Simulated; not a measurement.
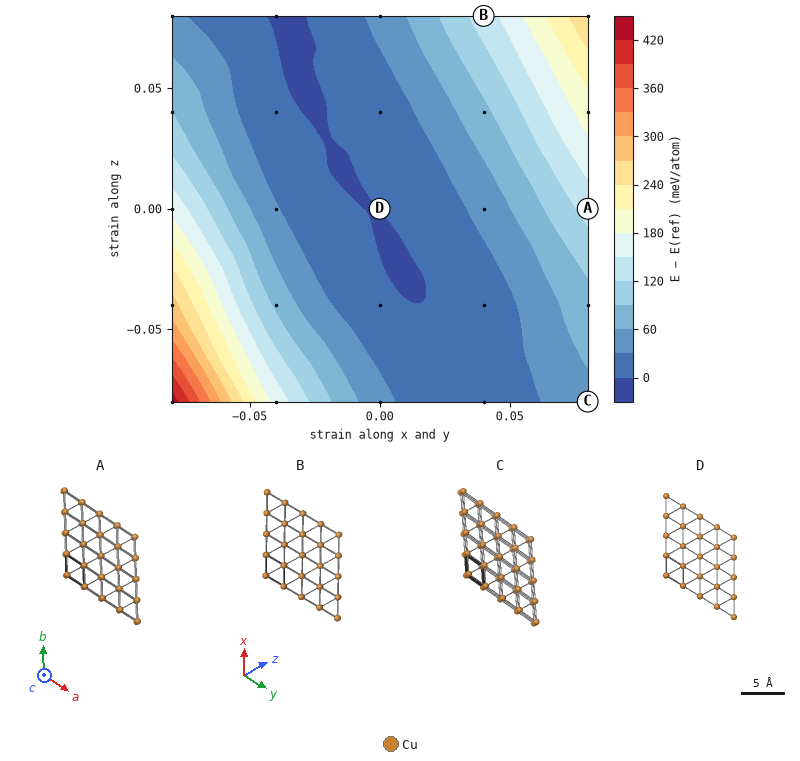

A scan of solid Cu (I4/mmm): the cell is strained equally along x and y and separately along z, with the atoms kept at their fractional coordinates. x, y and z are the Cartesian axes of the input. The map is interpolated between the computed points (dots). The lettered frames are marked on it. Style: ball-and-stick. Shown: the cell of the calculation, repeated 4 × 4 × 2 with one cell outlined, along the c axis.

Level of theory: DFT PBEsol, scalar-relativistic, plane waves, PAW. Settings: plane-wave cutoff 420 eV; k-point mesh 24 × 24 × 24; occupations gaussian; smearing width 0.15 eV; no spin polarisation. Energies (free energies at the smearing named) are counted from the cell as listed in its source, which wasn't relaxed.

Question: Describe the energy landscape.

Answer: In pairs of (strain along x and y; strain along z): the lowest computed point lies at (−0.040, 0.080) (−2 meV/atom), the highest at (−0.080, −0.080) (436 meV/atom). It lies on the edge of the grid, so the true minimum may be outside the range scanned. The pressure runs from −21.6 GPa at (0.080, 0.080) to 72.9 GPa at (−0.080, −0.080). The frames lie at A (0.080, 0.000): 130 meV/atom, B (0.040, 0.080): 134 meV/atom, C (0.080, −0.080): 49 meV/atom, D (0.000, 0.000): 0 meV/atom.

The computed points:

Rows: strain along x and y; columns: strain along z; values in meV/atom.

```
        −0.080  −0.040  0.000  0.040  0.080
−0.080     436     282    171     91     35
−0.040     170      85     33      6     −2
 0.000      41       7      0     13     39
 0.040      10      13     40     82    134
 0.080      49      79    130    194    265
```

Cost: 25 of the runs behind this (PBEsol single point) needed 4.4 to 14 s of wall time each (median 4.7 s), on one thread of Arm Neoverse V1 or Intel Xeon 6975P-C (Granite Rapids). Launch command: `dft run input.yaml --threads 1 --pin off --max-ram 2560MiB --backend cpu --events-out ev --progress --plain --runs-dir out`. The hosts were shared, and the program was a development build.
